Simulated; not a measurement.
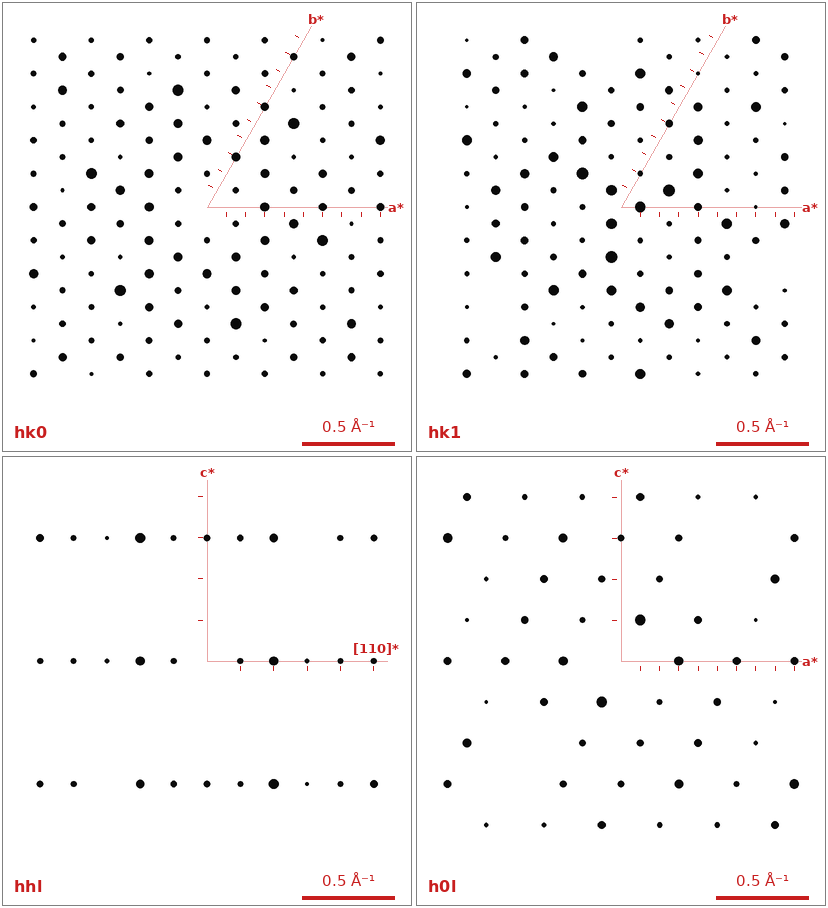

Simulated precession-type sections (X-rays; kinematic intensities, B = 0.5 Å²). The ticks mark integer indices of the conventional cell.

Question: Read the reciprocal cell and give the direct cell.

Answer: a* = 0.106, b* = 0.106, c* = 0.225 Å⁻¹, γ* = 60°; the cell is trigonal with a = 10.91 Å, c = 4.44 Å (hexagonal axes).

Question: Which reflection conditions do the layers show?

Answer: Reflections are present only under these conditions. hkl: −h + k + l = 3n; hk0: −h + k = 3n; h0l: 2h + l = 3n; hhl: l = 3n; 00l: l = 3n. The lattice is rhombohedrally centred (R). A few very weak reflections are below the display threshold.

Question: Which space groups fit?

Answer: The intensities have Laue symmetry -3 (the hk0 layer shows 6, hk1 shows 3). With these conditions the candidates are R3 (No. 146), R-3 (No. 148). Diffraction geometry alone does not choose among them; the structure has R-3. The compound is S. Structure: the end point of a relaxation with the program, DFT r2SCAN, scalar-relativistic, plane waves, PAW.

Timing: the r2SCAN cell relaxation behind this (6 atoms in its input) took 49 s of wall time on one thread (processor not recorded). The program was a development build.
